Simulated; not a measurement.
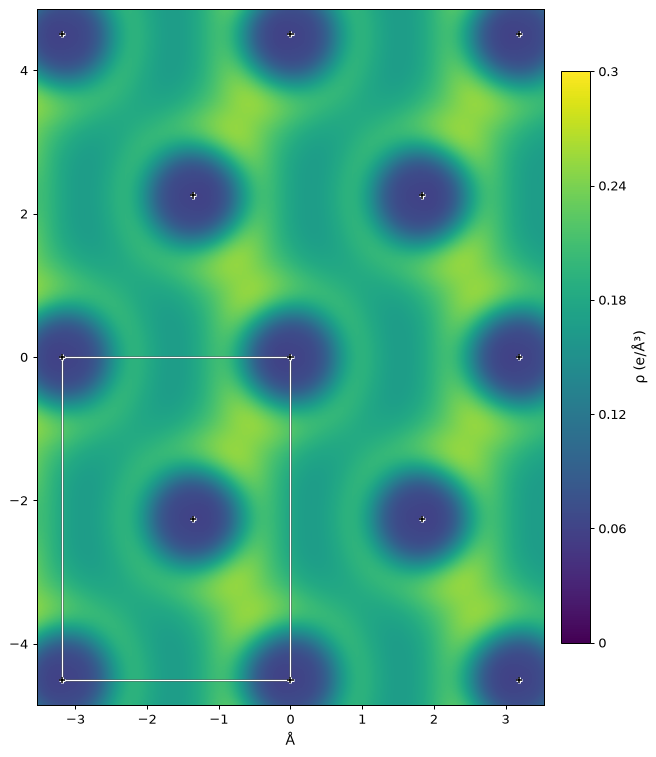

The valence charge density (pseudo) on a plane through atoms (crosses mark nuclei in the plane).

Level of theory: DFT r2SCAN, scalar-relativistic, plane waves, PAW.

Candidates:
A. Ta2C, a = 3.11 Å, b = 3.11 Å, c = 4.94 Å, α = 90.00°, β = 90.00°, γ = 120.00°. Space group P-3m1.
B. Ir, a = 2.73 Å, b = 2.73 Å, c = 4.42 Å, α = 90.00°, β = 90.00°, γ = 120.00°. Space group P6₃/mmc; a cell that goes back to a database of computed crystals (as listed there, or changed since), not necessarily the ambient phase; computed without spin polarisation.
C. Al, a = 3.19 Å, b = 3.19 Å, c = 3.19 Å, α = 90.00°, β = 90.00°, γ = 90.00°. Space group P4/nmm; a cell that goes back to a database of computed crystals (as listed there, or changed since), not necessarily the ambient phase; not relaxed (largest force 1.1 eV/Å).

### Which candidate gave the map?

Candidate C: Al on the (11̄0) plane of the conventional cell, which holds Al. Al–Al (2.63 Å): the density is about 0.25 e/Å³ at the midpoint. Al–Al (2.91 Å): ρ is about 0.18 e/Å³ halfway.

Wall time of the runs: r2SCAN single point (2 atoms), 21 s on 2 threads; r2SCAN cell relaxation (2 runs, 2 to 3 atoms), 55 s to 2.2 min each on one thread. They ran on various Arm Neoverse and Intel Xeon processors. The times give a sense of scale, and aren't a controlled comparison. The hosts were shared with other jobs. The program was a development build.
